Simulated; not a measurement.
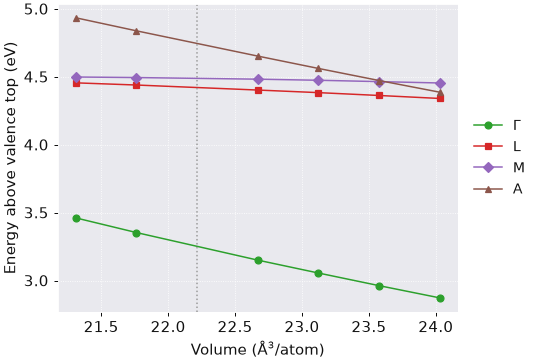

Lowest conduction level at each named k point, counted from the valence-band top at Γ. One run is left out (dotted line).

System: wurtzite MgS, space group P6_3mc, 4 atoms in the cell. The cell is scaled at fixed shape and fractional positions. At 22.67 Å³/atom, a = 4.035 Å, c = 6.432 Å (hexagonal axes). Method: LDA, all-electron LAPW, no spin polarisation, no spin-orbit coupling, 8×8×4 k mesh, Fermi-Dirac smearing of 0.05 eV.

| volume | Γ (eV) | L (eV) | M (eV) | A (eV) | pressure (GPa) |
| --- | --- | --- | --- | --- | --- |
| 21.31 Å³/atom | 3.46 | 4.46 | 4.50 | 4.93 | 1.7 |
| 21.76 Å³/atom | 3.35 | 4.44 | 4.49 | 4.84 | 0.3 |
| 22.67 Å³/atom | 3.15 | 4.40 | 4.48 | 4.65 | −2.1 |
| 23.12 Å³/atom | 3.05 | 4.38 | 4.47 | 4.56 | −3.1 |
| 23.58 Å³/atom | 2.96 | 4.36 | 4.46 | 4.47 | −4.0 |
| 24.03 Å³/atom | 2.87 | 4.34 | 4.45 | 4.39 | −4.8 |

> Fill in the row for 22.22 Å³/atom.

Fits through the other points against the logarithm of the volume give 3.25 eV at Γ, 4.42 eV at L, 4.49 eV at M and 4.74 eV at A (straight lines). The run itself gives 3.25, 4.42, 4.49 and 4.74 eV, within 0.01 eV of the estimates.

> What are the deformation potentials dE/d ln V?

Straight lines against ln V have slopes of −4.9 eV at Γ, −1.0 eV at L, −0.4 eV at M and −4.6 eV at A.

LDA, GGA and most meta-GGA functionals understate gaps. The usual form of MgS is rocksalt.

Wall times with 4 atoms in the input: LDA single point (6 runs), 7.2 to 7.5 s each on 2 threads of Arm Neoverse V2; LDA band structure, 13 s on 2 threads of Arm Neoverse V1. Launch command: `dft run input.yaml --threads 2 --pin off --max-ram 8192MiB --backend cpu --events-out ev --progress --plain --runs-dir out`. Each time covers all that its run computed. The hosts were shared with other jobs. The program was a development build.
